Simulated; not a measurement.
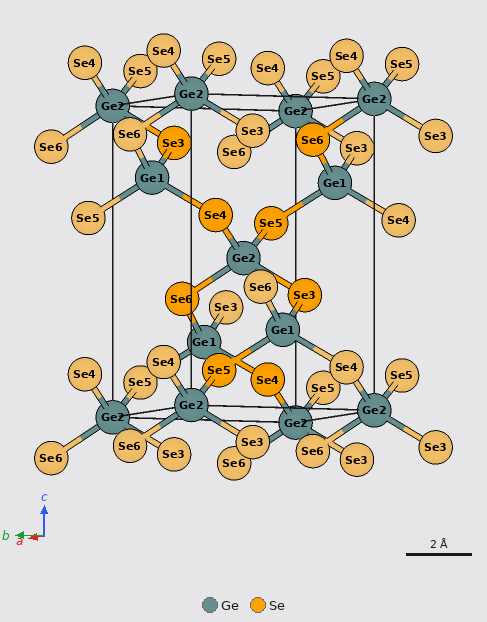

*The input geometry (ball-and-stick view of the cell 2 times as large as that of the calculation, set on its symmetry axes, seen at an oblique angle; neighbours outside the cell are drawn fainter; atoms are numbered from 1 in the order of the input).*

Near neighbours in the crystal (not all of them lie inside the picture): Ge has 4 Se at 2.41 Å; Se has 2 Ge at 2.41 Å.

# Run report: GeSe2, single-point calculation

- system: GeSe2 (I-42d, 6 atoms in the cell)
- method: DFT, PBE, paw_fr, spin-orbit coupling

The structure derives from a Materials Project entry. The run did not end well. Figures and captions count atoms from 1; the log counts them from 0 in places.

## The input
```yaml
crystal:
  lattice:
    - [-3.0755715339, 3.0755715339, 4.821887754]
    - [3.0755715339, -3.0755715339, 4.821887754]
    - [3.0755715339, 3.0755715339, -4.821887754]
  atoms:
    - { symbol: Ge, position: [0.75, 0.25, 0.5] }
    - { symbol: Ge, position: [0.0, 0.0, 0.0] }
    - { symbol: Se, position: [0.6469227484, 0.625, 0.5219227484] }
    - { symbol: Se, position: [0.375, 0.8969227484, 0.0219227484] }
    - { symbol: Se, position: [0.875, 0.3530772516, 0.9780772516] }
    - { symbol: Se, position: [0.1030772516, 0.125, 0.4780772516] }
basis:
  ecutwfc: 420
kpoints:
  mp_grid: { grid: [6, 6, 6] }
hamiltonian:
  xc: pbe
  pseudopotentials: { kind: paw_fr }
scf:
  occupations: { method: gaussian, width: 0.02 }
  mixing: { algorithm: msr1, beta: 0.9 }
output:
  forces: true
  eigenvalues: true
  stress: true
magnetization:
  noncollinear: true
  spin_orbit: true
```

Run on 1 thread of Intel Xeon (Granite Rapids), 32 GiB of memory available, shared host.

Command:
```bash
dft run input.yaml --threads 1 --pin off --max-ram 2560MiB --backend cpu --events-out ev --progress --plain --runs-dir out
```

## The program's output
```
Engine: dft, x86_64-unknown-linux-gnu
Pseudopotentials: kind: paw_fr
Pseudopotential: Ge, paw_fr, valence charge 14, recommended cutoff 420 eV (normal), Ge.paw#standard-fr
Pseudopotential: Se, paw_fr, valence charge 16, recommended cutoff 420 eV (normal), Se.paw#standard-fr
Functional definition: PBE
  parameter kappa = 0.804
  parameter beta = 0.06672455060314922
  exchange = pbe_x(kappa = kappa, mu = beta*pi^2/3)
  correlation = pbe_c(beta = beta)
non-collinear run that drives no moment, with spin-orbit: no starting moment large enough to seed its density (crystal.atoms[].spin), no starting occupations that ask for one, no magnetisation constraint and no magnetic field, so the semilocal B_xc is pinned to zero
Crystal: 6 atoms, lattice volume = 182.444 Å³
Basis set: ecut = 420 eV, 3537 PW (Γ), exchange–correlation on 90×90×90 points (8 copies of the dense FFT grid, shifted against one another)
Bands: 112, of which v1, the nominal top of the filled ones, is band 92 counted from 1 (91 counted from 0)
Symmetry: 8 space group operations + 8 with time reversal
Magnetic group: BNS 122.334 (UNI 994), of the structure as read, at distance tolerance 5.7e-5 Å
k-points: 30 of 216 (time reversal used)
Projection manifold: j_resolved (fully-relativistic pseudo-atomic orbitals)
Non-local potential: Ge, projectors of the file, l = 0: 2, l = 1: 4, l = 2: 6, l = 3: 2
Non-local potential: Se, projectors of the file, l = 0: 2, l = 1: 4, l = 2: 6, l = 3: 2
PAW form: soft (Blöchl's): semilocal exchange-correlation on the pseudo side does not see the compensation charge
PAW one-centre angular grid: Ge, 590 points (default); XC on 64 Gauss nodes
PAW one-centre angular grid: Se, 590 points (default); XC on 96 Gauss nodes
Initial density: superposition of atomic densities (chi_scale 0.1, normalization cell, long waves kept (reshape's long-wave potential 0.03 eV rms))
Initial wavefunctions: pseudopotential atomic-orbital guess
Functional: x = pbe(κ = 0.804, μ = 0.2195149727645171), c = pbe(β = 0.06672455060314922)
SCF iter   1: F=—  HF=-30469.291407 eV  |F-HF|=—  |Δ(HF+E_count)|=         —  Δρ=3.43e-2  dr2=2.08e0  dr2_m=0.00e0 (ungated)  ethr=3.10e-3  |M|=0.00e0 ∫|m|=0.00e0 μB  |m|>n=0.0e0 m-floor=0.0e0 τ_xc=0.0e0  β_m=0.90  ⟨swp⟩=7.0  Hψ=14111  notcnv=0  defer=148
preconditioner: auto → Resta (q_TF=auto, 2.434 Å⁻¹)  ε∞=3.4  [insulator: Δε(μ)=1.550 eV  Ē_g=9.997 eV  σ=0.020 eV  W_gap=1.00  n_scr=58 (ndim 8)  ℏωp=15.6 eV  f_vac=0.146  D(μ)=0.00/eV (n_scr^D=0)  ε∞_Penn≈3.4]
spin=Noncollinear: Resta preconditioning applied to the charge; magnetization (m_x, m_y, m_z) channels mix plain (no charge-response kernel on spin).
SCF iter   2: F=—  HF=-30468.816205 eV  |F-HF|=—  |Δ(HF+E_count)|=   4.75e-1  Δρ=9.42e-3  dr2=2.43e-1  dr2_m=0.00e0 (ungated)  ethr=2.26e-3  |M|=0.00e0 ∫|m|=0.00e0 μB  |m|>n=0.0e0 m-floor=0.0e0 τ_xc=0.0e0  β_m=0.87  ⟨swp⟩=3.0  Hψ=5688  notcnv=0  defer=468
SCF iter   3: F=—  HF=-30468.736510 eV  |F-HF|=—  |Δ(HF+E_count)|=   7.97e-2  Δρ=5.82e-3  dr2=6.45e-2  dr2_m=0.00e0 (ungated)  ethr=2.64e-4  |M|=0.00e0 ∫|m|=0.00e0 μB  |m|>n=0.0e0 m-floor=0.0e0 τ_xc=0.0e0  β_m=0.75  ⟨swp⟩=4.0  Hψ=5912  notcnv=0  defer=468
SCF iter   4: F=—  HF=-30468.693680 eV  |F-HF|=—  |Δ(HF+E_count)|=   4.28e-2  Δρ=1.78e-3  dr2=9.93e-3  dr2_m=0.00e0 (ungated)  ethr=7.02e-5  |M|=0.00e0 ∫|m|=0.00e0 μB  |m|>n=0.0e0 m-floor=0.0e0 τ_xc=0.0e0  β_m=0.85  ⟨swp⟩=2.1  Hψ=5568  notcnv=0  defer=466
SCF iter   5: F=—  HF=-30468.693136 eV  |F-HF|=—  |Δ(HF+E_count)|=   5.44e-4  Δρ=5.20e-4  dr2=6.40e-4  dr2_m=0.00e0 (ungated)  ethr=1.08e-5  |M|=0.00e0 ∫|m|=0.00e0 μB  |m|>n=0.0e0 m-floor=0.0e0 τ_xc=0.0e0  β_m=0.92  ⟨swp⟩=2.0  Hψ=4588  notcnv=0  defer=466
SCF iter   6: F=—  HF=-30468.693483 eV  |F-HF|=—  |Δ(HF+E_count)|=   3.46e-4  Δρ=1.16e-4  dr2=3.00e-5  dr2_m=0.00e0 (ungated)  ethr=6.95e-7  |M|=0.00e0 ∫|m|=0.00e0 μB  |m|>n=0.0e0 m-floor=0.0e0 τ_xc=0.0e0  β_m=0.78  ⟨swp⟩=2.0  Hψ=4472  notcnv=0  defer=466
SCF iter   7: F=—  HF=-30468.693529 eV  |F-HF|=—  |Δ(HF+E_count)|=   4.64e-5  Δρ=4.32e-5  dr2=3.53e-6  dr2_m=0.00e0 (ungated)  ethr=3.26e-8  |M|=0.00e0 ∫|m|=0.00e0 μB  |m|>n=0.0e0 m-floor=0.0e0 τ_xc=0.0e0  β_m=0.89  ⟨swp⟩=2.0  Hψ=5654  notcnv=0  defer=466
SCF iter   8: F=—  HF=-30468.693541 eV  |F-HF|=—  |Δ(HF+E_count)|=   1.23e-5  Δρ=6.97e-6  dr2=1.11e-7  dr2_m=0.00e0 (ungated)  ethr=3.84e-9  |M|=0.00e0 ∫|m|=0.00e0 μB  |m|>n=0.0e0 m-floor=0.0e0 τ_xc=0.0e0  β_m=0.94  ⟨swp⟩=2.0  Hψ=3854  notcnv=0  defer=466
```

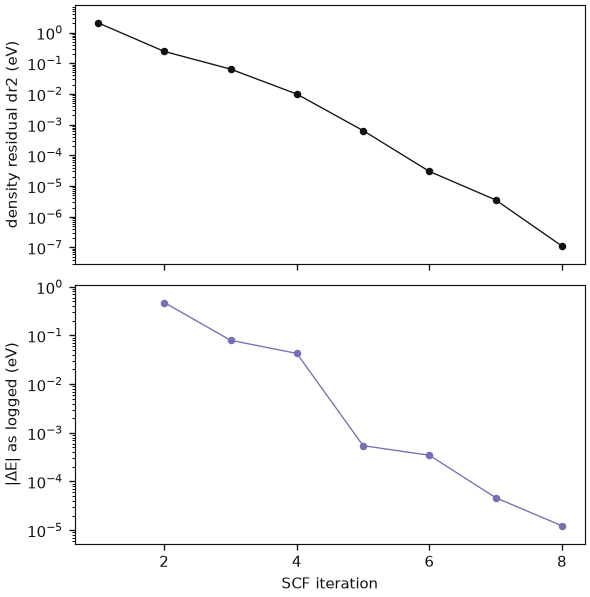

*Convergence of the self-consistent field: density residual dr2 and size of the energy change against the SCF iteration.*

The run ended after 8 iterations.

## Outcome

```tsv
quantity	value
outcome	stopped at the time limit
space group (tolerance 0.01 Å)	I-42d (122)
wall time	68 s
peak memory	1.4 GiB
```

Settings chosen away from the usual ones: scf.mixing.algorithm set to msr1; scf.mixing.beta set to 0.9; hamiltonian.pseudopotentials set to {"kind": "paw_fr"}; magnetization set to {"noncollinear": true, "spin_orbit": true}. The run was cut off by its time limit, so the output is incomplete.
